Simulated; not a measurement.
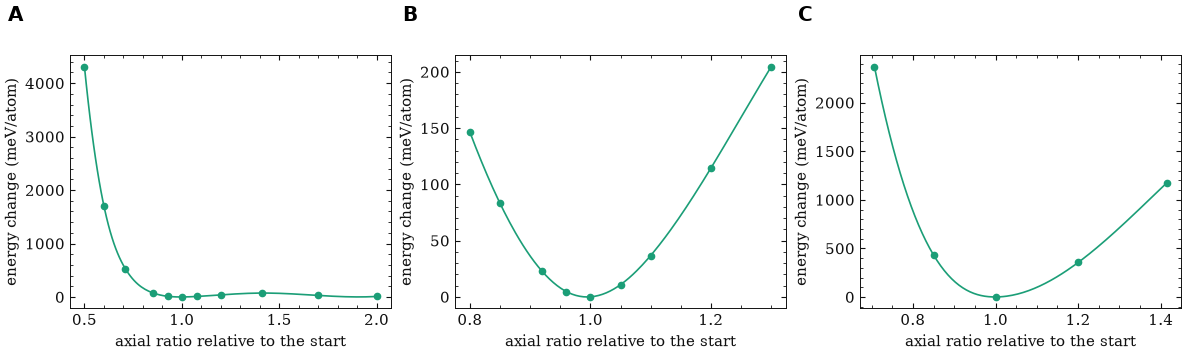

Each panel shows the energy change against relative axial ratio for one of these solids: Sn, Im-3m (No. 229), 27.2 Å³/atom, path trigonal; Ti, P6_3/mmc (No. 194), 17.7 Å³/atom, path axial; WC, Fm-3m (No. 225), 10.3 Å³/atom, path tetragonal.

Method: deformation of a crystal at fixed volume, lengths along the axis scaled against those across it, fractional coordinates fixed, by plane-wave density functional theory with PAW datasets, free energies less that of the undisturbed cell, pressure positive in compression; scalar-relativistic. Level: PBEsol, no spin polarisation.

Q: Match the panels to the solids.

A: A is Sn (energy change from 0 meV/atom to 4307 meV/atom); B is Ti (energy change from 0 meV/atom to 204 meV/atom); C is WC (energy change from 0 meV/atom to 2369 meV/atom).

For Sn, limits of the calculation: reference crystal is not relaxed.

For Ti, limits of the calculation: reference crystal is not relaxed; the atomic fractions, and in a volume scan the shape, are frozen while scaling, which makes layered, chain and framework solids too stiff.

Run times: 25 of the runs behind this (PBEsol single point) needed 5 to 39 s of wall time each (median 12 s), on one thread of Arm Neoverse V1 or Intel Xeon Platinum 8488C (Sapphire Rapids). The hosts were shared, and the program was a development build.
